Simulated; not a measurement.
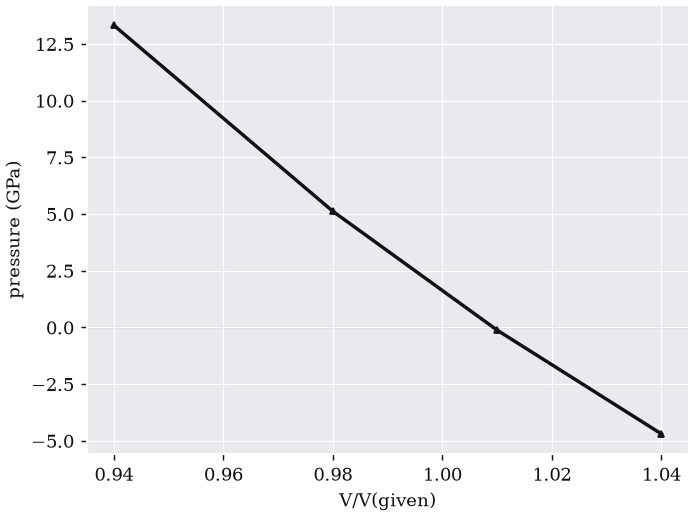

The figure shows the pressure against V/V(given).

Method: periodic Kohn-Sham DFT of a crystal at fixed atoms, scaled to the stated factor times the given cell; pressure positive in compression. Level: PBE.

Q: For which of these solids was it computed?
A. C, R-3m (No. 166), 14.6 Å³/atom
B. TaN, P6_3/mmc (No. 194), 9.9 Å³/atom
C. Li, P6_3/mmc (No. 194), 21.3 Å³/atom

A: A, C: pressure from −4.7 GPa to 13.3 GPa. The others give: TaN, pressure from 31.4 GPa to 82.5 GPa; Li, pressure from −1.275 GPa to 0.125 GPa.

For C, limits of the calculation: no gap: field gradients move with the k mesh; the atomic fractions, and in a volume scan the shape, are frozen while scaling, which makes layered, chain and framework solids too stiff.

For Li, limits of the calculation: the atomic fractions, and in a volume scan the shape, are frozen while scaling, which makes layered, chain and framework solids too stiff.

For TaN, limits of the calculation: field gradient without spin-orbit coupling on heavy atoms; no gap: field gradients move with the k mesh; no spin-orbit coupling on heavy atoms; the volumes run don't bracket the minimum of the energy, so any equilibrium value is extrapolated; the atomic fractions, and in a volume scan the shape, are frozen while scaling, which makes layered, chain and framework solids too stiff.

Timing: 18 timed runs behind this (inputs of 2 to 4 atoms) took 1.8 to 94 s of wall time each (median 2.5 s), on one thread of Arm Neoverse V1 or Arm Neoverse V2. Launch command of the longest: `dft run input.yaml --threads 1 --pin off --max-ram 4096MiB --backend cpu --events-out ev --progress --plain --runs-dir out`. The hosts were shared, and the program was a development build.
